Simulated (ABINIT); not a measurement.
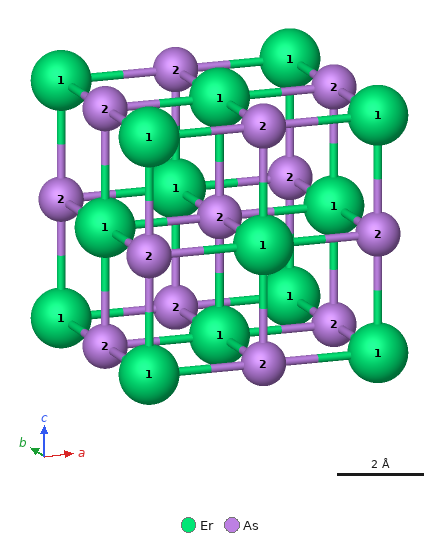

Figure 1. The structure as given in the input (ball-and-stick view of the cell 4 times as large as that of the calculation, set on its symmetry axes, seen slightly off an axis; atoms are numbered from 1 in the order of the input). An atom can appear more than once, as a periodic image. Near neighbours in the periodic cell (some may lie outside the picture): Er has 6 As at 2.87 Å; As has 6 Er at 2.87 Å.

# Optical-spectrum calculation of ErAs (part 1 of 2)

The run: optical-spectrum calculation of ErAs (2 atoms in the cell). Method and program: Kohn-Sham DFT of a periodic cell, LDA, HGH LDA semicore, spin-polarised (ABINIT 10.8.3).

The structure derives from an entry of the Crystallography Open Database.

**Output**
```
.Version 10.8.3 of ABINIT
 DATASET    1 : space group Fm -3 m (#225); Bravais cF (face-center cubic)
================================================================================
 Values of the parameters that define the memory need for DATASET  1.
     intxc =       0    ionmov =       0      iscf =       7    lmnmax =       6
     lnmax =       6     mgfft =      60  mpssoang =       4    mqgrid =    3001
     natom =       2  nloc_mem =       1    nspden =       2   nspinor =       1
    nsppol =       2      nsym =      48    n1xccc =       0    ntypat =       2
    occopt =       3   xclevel =       1
       mpw =        8914          nfft =      216000          nkpt =          28
================================================================================
================================================================================

 DATASET    2 : space group Fm -3 m (#225); Bravais cF (face-center cubic)
================================================================================
 Values of the parameters that define the memory need for DATASET  2.
     intxc =       0    ionmov =       0      iscf =      -3    lmnmax =       6
     lnmax =       6     mgfft =      60  mpssoang =       4    mqgrid =    3001
     natom =       2  nloc_mem =       1    nspden =       2   nspinor =       1
    nsppol =       2      nsym =      48    n1xccc =       0    ntypat =       2
    occopt =       3   xclevel =       1
       mpw =        8914          nfft =      216000          nkpt =          28
================================================================================
================================================================================

 DATASET    3 : space group Fm -3 m (#225); Bravais cF (face-center cubic)
================================================================================
 Values of the parameters that define the memory need for DATASET  3.
     intxc =       0    ionmov =       0      iscf =       7    lmnmax =       6
     lnmax =       6     mgfft =      60  mpssoang =       4    mqgrid =    3001
     natom =       2  nloc_mem =       1    nspden =       2   nspinor =       1
    nsppol =       2      nsym =      48    n1xccc =       0    ntypat =       2
    occopt =       3   xclevel =       1
       mpw =        8914          nfft =      216000          nkpt =          28
================================================================================
================================================================================

--------------------------------------------------------------------------------
------------- Echo of variables that govern the present computation ------------
--------------------------------------------------------------------------------
 -outvars: echo values of preprocessed input variables --------
            acell      7.6593171177E+00  7.6593171177E+00  7.6593171177E+00 Bohr
              amu      1.67260000E+02  7.49215900E+01
             ecut      7.00000000E+01 Hartree
           getden1          0
           getden2          1
           getden3          0
           getwfk1          0
           getwfk2          0
           getwfk3          2
             iscf1          7
             iscf2         -3
             iscf3          7
              ixc           7
           jdtset        1    2    3
         kptrlatt        6   -6    6     -6    6    6     -6   -6    6
          kptrlen      6.49914609E+01
            natom           2
            nband1         22
            nband2         26
            nband3         22
           nbdbuf1          0
           nbdbuf2          4
           nbdbuf3          0
           ndtset           3
            ngfft          60      60      60
             nkpt          28
           nspden           2
           nsppol           2
            nstep1         80
            nstep2        120
            nstep3         80
             nsym          48
           ntypat           2
           occopt           3
        optdriver1          0
        optdriver2          0
        optdriver3          8
           prtden1          1
           prtden2          0
           prtden3          1
        prtebands           0
           prteig           0
           prtevk1          0
           prtevk2          0
           prtevk3          1
            prtwf1          0
            prtwf2          1
            prtwf3          1
            rprim      0.0000000000E+00  7.0710678120E-01  7.0710678120E-01
                       7.0710678120E-01  0.0000000000E+00  7.0710678120E-01
                       7.0710678120E-01  7.0710678120E-01  0.0000000000E+00
           shiftk      5.00000000E-01  5.00000000E-01  5.00000000E-01
          spgroup         225
           spinat      0.0000000000E+00  0.0000000000E+00  3.0000000000E+00
                       0.0000000000E+00  0.0000000000E+00  0.0000000000E+00
           tolvrs1     1.00000000E-12
           tolvrs2     0.00000000E+00
           tolvrs3     0.00000000E+00
           tolwfr1     0.00000000E+00
           tolwfr2     1.00000000E-12
           tolwfr3     0.00000000E+00
           tsmear      1.83746611E-03 Hartree
            typat      1  2
         wfk_task1          0
         wfk_task2          0
         wfk_task3          7
           xangst      0.0000000000E+00  0.0000000000E+00  0.0000000000E+00
                       2.8659999981E+00  2.8659999981E+00  2.8659999981E+00
            xcart      0.0000000000E+00  0.0000000000E+00  0.0000000000E+00
                       5.4159550733E+00  5.4159550733E+00  5.4159550733E+00
             xred      0.0000000000E+00  0.0000000000E+00  0.0000000000E+00
                       5.0000000000E-01  5.0000000000E-01  5.0000000000E-01
            znucl       68.00000   33.00000

================================================================================

 chkinp: Checking input parameters for consistency, jdtset=   1.

 chkinp: Checking input parameters for consistency, jdtset=   2.

 chkinp: Checking input parameters for consistency, jdtset=   3.

================================================================================
== DATASET  1 ==================================================================

--- !DatasetInfo
iteration_state: {dtset: 1, }
dimensions: {natom: 2, nkpt: 28, mband: 22, nsppol: 2, nspinor: 1, nspden: 2, mpw: 8914, }
cutoff_energies: {ecut:  70.0, pawecutdg:  -1.0, }
electrons: {nelect:   2.70000000E+01, charge:   0.00000000E+00, occopt:   3.00000000E+00, tsmear:   1.83746611E-03, }
meta: {optdriver: 0, ionmov: 0, optcell: 0, iscf: 7, paral_kgb: 0, }
...

 Exchange-correlation functional for the present dataset will be:
  LDA: Perdew-Wang 92 LSD fit to Ceperley-Alder data - ixc=7
  J.P.Perdew and Y.Wang, PRB 45, 13244 (1992)

 Real(R)+Recip(G) space primitive vectors, cartesian coordinates (Bohr,Bohr^-1):
 R(1)=  0.0000000  5.4159551  5.4159551  G(1)= -0.0923198  0.0923198  0.0923198
 R(2)=  5.4159551  0.0000000  5.4159551  G(2)=  0.0923198 -0.0923198  0.0923198
 R(3)=  5.4159551  5.4159551  0.0000000  G(3)=  0.0923198  0.0923198 -0.0923198
 Unit cell volume ucvol=  3.1772776E+02 bohr^3
 Angles (23,13,12)=  6.00000000E+01  6.00000000E+01  6.00000000E+01 degrees

 getcut: wavevector=  0.0000  0.0000  0.0000  ngfft=  60  60  60
         ecut(hartree)=     70.000   => boxcut(ratio)=   2.07992

--- Pseudopotential description ------------------------------------------------
- pspini: atom type   1  psp file is ./Er_sc.hgh
  68.00000  22.00000     10605                znucl, zion, pspdat
    3    1    3    0      2001   0.00000      pspcod,pspxc,lmax,lloc,mmax,r2well

 pspatm : COMMENT -
  the projectors are not normalized,
  so that the KB energies are not consistent with
  definition in PRB44, 8503 (1991).
  However, this does not influence the results obtained hereafter.

- pspini: atom type   2  psp file is ./As.hgh
  33.00000   5.00000     10605                znucl, zion, pspdat
    3    1    2    0      2001   0.00000      pspcod,pspxc,lmax,lloc,mmax,r2well

 pspatm : COMMENT -
  the projectors are not normalized,
  so that the KB energies are not consistent with
  definition in PRB44, 8503 (1991).
  However, this does not influence the results obtained hereafter.

   1.88946979E+03                                ecore*ucvol(ha*bohr**3)
--------------------------------------------------------------------------------

================================================================================

--- !BeginCycle
iteration_state: {dtset: 1, }
solver: {iscf: 7, nstep: 80, nline: 4, wfoptalg: 0, }
tolerances: {tolvrs: 1.00E-12, }
...

     iter   Etot(hartree)      deltaE(h)  residm     vres2   difmagsph maxmagsph
 ETOT  1  -149.27676141653    -1.493E+02 1.303E+01 1.286E+06 3.036E-01 3.036E-01
 ETOT  2  -128.14730823917     2.113E+01 4.213E-01 1.710E+06 2.550E-01 4.865E-02
 ETOT  3  -173.97638903568    -4.583E+01 2.108E+00 4.463E+04 5.473E-02 1.034E-01
 ETOT  4  -182.25154419951    -8.275E+00 2.967E+00 1.540E+05 1.525E-01 2.559E-01
 ETOT  5  -185.20540204717    -2.954E+00 4.208E-01 7.384E+04 3.827E-01 1.268E-01
 ETOT  6  -178.72332728704     6.482E+00 1.889E+00 2.645E+05 2.475E-01 1.207E-01
 ETOT  7  -183.97532726025    -5.252E+00 7.873E-02 9.540E+04 1.049E-01 2.683E-02
 ETOT  8  -188.11611711694    -4.141E+00 4.063E-02 5.231E+03 1.068E+00 1.084E+00
 ETOT  9  -187.22372669802     8.924E-01 1.801E-02 2.809E+04 2.461E+00 3.545E+00
 ETOT 10  -166.27393308945     2.095E+01 7.881E-03 4.280E+05 2.375E+00 1.169E+00
 ETOT 11  -186.16887491181    -1.989E+01 3.344E-02 4.248E+04 1.108E+00 6.142E-02
 ETOT 12  -188.34080746209    -2.172E+00 6.206E-03 7.533E+02 1.958E+00 2.019E+00
 ETOT 13  -185.83844767653     2.502E+00 2.705E-03 5.060E+04 1.978E+00 4.134E-02
 ETOT 14  -186.00631216822    -1.679E-01 1.209E-03 4.716E+04 7.303E-03 3.791E-02
 ETOT 15  -188.32371679971    -2.317E+00 1.246E-03 3.517E+02 1.410E+00 1.448E+00
 ETOT 16  -188.34244843239    -1.873E-02 2.699E-04 2.131E+02 1.117E-01 1.560E+00
 ETOT 17  -188.20388370695     1.386E-01 2.352E-04 2.444E+03 1.997E-01 1.360E+00
 ETOT 18  -188.19797098347     5.913E-03 2.815E-04 2.791E+03 2.283E-01 1.589E+00
 ETOT 19  -187.84146527082     3.565E-01 3.536E-03 1.188E+04 5.109E-02 1.538E+00
 ETOT 20  -188.20619025930    -3.647E-01 5.413E-04 3.742E+03 3.677E-01 1.170E+00
 ETOT 21  -188.23409091412    -2.790E-02 7.693E-05 3.179E+03 1.499E-01 1.320E+00
 ETOT 22  -188.18641191662     4.768E-02 1.354E-04 4.051E+03 2.674E-01 1.052E+00
 ETOT 23  -188.25032537923    -6.391E-02 1.235E-04 2.087E+03 1.174E+00 1.215E-01
 ETOT 24  -188.33044570715    -8.012E-02 9.880E-05 2.811E+03 2.718E+00 2.839E+00
 ETOT 25  -188.37436214581    -4.392E-02 6.323E-03 9.803E+02 5.660E+00 2.821E+00
 ETOT 26  -188.37814812191    -3.786E-03 1.364E-03 8.153E+02 2.943E-02 2.791E+00
 ETOT 27  -187.98249330043     3.957E-01 8.317E-02 1.145E+04 5.988E+00 3.197E+00
 ETOT 28  -188.37955630643    -3.971E-01 2.790E-02 1.562E+03 1.697E-01 3.028E+00
 ETOT 29  -188.41179510882    -3.224E-02 1.323E-03 7.156E+02 7.848E-02 2.949E+00
 ETOT 30  -188.41897569813    -7.181E-03 3.548E-04 3.985E+02 6.212E-02 2.887E+00
 ETOT 31  -188.42491390944    -5.938E-03 5.369E-04 9.027E+01 9.233E-02 2.795E+00
 ETOT 32  -188.42410277480     8.111E-04 7.798E-05 5.944E+01 3.398E-02 2.761E+00
 ETOT 33  -188.42463088425    -5.281E-04 1.141E-04 4.690E+01 7.504E-03 2.762E+00
 ETOT 34  -188.42688915354    -2.258E-03 6.376E-05 1.400E+02 9.911E-02 2.861E+00
 ETOT 35  -188.42302100436     3.868E-03 1.205E-03 3.682E+02 2.861E-01 3.147E+00
 ETOT 36  -188.43719451059    -1.417E-02 5.207E-04 1.886E+01 6.664E-02 3.081E+00
 ETOT 37  -188.43770073669    -5.062E-04 6.525E-05 4.592E+00 4.286E-03 3.076E+00
 ETOT 38  -188.43782968066    -1.289E-04 4.640E-05 7.857E-01 1.473E-02 3.062E+00
 ETOT 39  -188.43786468707    -3.501E-05 3.922E-05 7.235E-02 9.310E-03 3.071E+00
 ETOT 40  -188.43786767163    -2.985E-06 2.077E-05 3.476E-03 7.192E-04 3.070E+00
 ETOT 41  -188.43786782416    -1.525E-07 2.122E-05 4.444E-04 2.558E-04 3.070E+00
 ETOT 42  -188.43786784283    -1.867E-08 1.066E-05 3.757E-06 1.134E-04 3.070E+00
 ETOT 43  -188.43786784257     2.574E-10 1.135E-05 2.095E-05 6.310E-05 3.070E+00
 ETOT 44  -188.43786784341    -8.378E-10 5.626E-06 2.071E-08 2.075E-05 3.070E+00
 ETOT 45  -188.43786784342    -9.436E-12 6.048E-06 2.166E-09 1.953E-06 3.070E+00
 ETOT 46  -188.43786784343    -5.599E-12 2.990E-06 4.613E-09 6.913E-07 3.070E+00
 ETOT 47  -188.43786784341     1.310E-11 3.214E-06 1.350E-11 7.294E-07 3.070E+00
 ETOT 48  -188.43786784342    -9.948E-12 1.591E-06 7.033E-12 9.865E-08 3.070E+00
 ETOT 49  -188.43786784343    -3.752E-12 1.705E-06 1.184E-12 5.008E-08 3.070E+00
 ETOT 50  -188.43786784342     3.979E-12 8.465E-07 7.856E-14 1.509E-08 3.070E+00

 At SCF step   50       vres2   =  7.86E-14 < tolvrs=  1.00E-12 =>converged.

 Cartesian components of stress tensor (hartree/bohr^3)
  sigma(1 1)=  2.55078803E-02  sigma(3 2)=  0.00000000E+00
  sigma(2 2)=  2.55078803E-02  sigma(3 1)=  0.00000000E+00
  sigma(3 3)=  2.55078803E-02  sigma(2 1)=  0.00000000E+00

--- !ResultsGS
iteration_state: {dtset: 1, }
comment   : Summary of ground state results
lattice_vectors:
- [  0.0000000,   5.4159551,   5.4159551, ]
- [  5.4159551,   0.0000000,   5.4159551, ]
- [  5.4159551,   5.4159551,   0.0000000, ]
lattice_lengths: [   7.65932,    7.65932,    7.65932, ]
lattice_angles: [ 60.000,  60.000,  60.000, ] # degrees, (23, 13, 12)
lattice_volume:   3.1772776E+02
convergence: {deltae:  3.979E-12, res2:  7.856E-14, residm:  8.465E-07, diffor: null, }
etotal    :  -1.88437868E+02
entropy   :   0.00000000E+00
fermie    :   1.95141047E-01
cartesian_stress_tensor: # hartree/bohr^3
- [  2.55078803E-02,   0.00000000E+00,   0.00000000E+00, ]
- [  0.00000000E+00,   2.55078803E-02,   0.00000000E+00, ]
- [  0.00000000E+00,   0.00000000E+00,   2.55078803E-02, ]
pressure_GPa:  -7.5047E+02
xred      :
- [  0.0000E+00,   0.0000E+00,   0.0000E+00, Er]
- [  5.0000E-01,   5.0000E-01,   5.0000E-01, As]
cartesian_forces: # hartree/bohr
- [ -0.00000000E+00,  -0.00000000E+00,  -0.00000000E+00, ]
- [ -0.00000000E+00,  -0.00000000E+00,  -0.00000000E+00, ]
force_length_stats: {min:   0.00000000E+00, max:   0.00000000E+00, mean:   0.00000000E+00, }
...

 Integrated electronic and magnetization densities in atomic spheres:
 ------------------------------------------------------------------------------------------------------------
 Radius=ratsph(iatom), smearing ratsm=  0.0000. Diff(up-dn)=approximate z local magnetic moment.
    Atom    Radius    up_density   dn_density  Total(up+dn)  Diff(up-dn)
    1 Er   2.00000     7.592763    10.662903     18.255666    -3.070140
    2 As   2.00000     1.252112     1.237710      2.489822     0.014402
```

The ABINIT run behind this (2 atoms in its input) took 24 min of wall time on one thread of AMD EPYC 9R45 (Zen 5). The host was shared with other jobs, which can slow a run.
